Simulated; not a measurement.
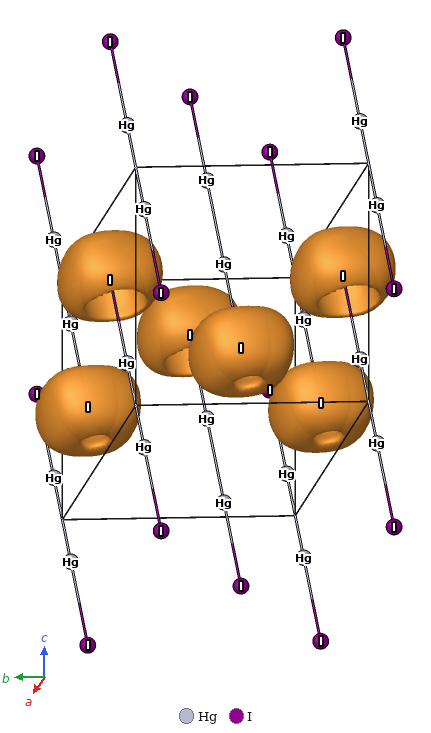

*HgI. Isosurface of the ELF at 0.65 (orange), seen at an oblique angle. Only the valence region is drawn (cores and ρ < 0.01 e/Å³ removed). Sticks mark near contacts.*

Space group C2/m; changed on purpose from its base cell (equal xy, yz and zx shear strains of -1 %, PAW files); not relaxed (largest force 0.9 eV/Å).

Theory: DFT, LDA, PAW with the program's default frozen-core files, scalar-relativistic.

**What do the ELF domains correspond to?**

At this value the surface marks out four regions wrapped around I (the valence shell of each), counted in one cell of 8 atoms. Any copies at cell faces, edges or corners count once. Profiles from the grid: Hg–I (2.68 Å): the ELF is about 0.45 at the midpoint and 0.25 at its lowest between the atoms; no shared electron pair shows on this line. Hg–Hg (2.69 Å): the ELF is about 0.35 at the midpoint.

**Metal or insulator at this level of theory?**

It is gapped, with a Kohn–Sham gap of 1.5 eV at the computed k-points (the band edges may lie off the mesh, which would make the gap smaller).

Cost: the run behind this (4 atoms in its input) took 31 s on one thread of Intel Xeon 6975P-C (Granite Rapids), with a peak memory of 0.92 GiB. Command: `dft run input.yaml --threads 1 --pin off --max-ram 4096MiB --backend cpu --events-out ev --progress --plain --runs-dir out`. The host was shared, and the program was a development build.
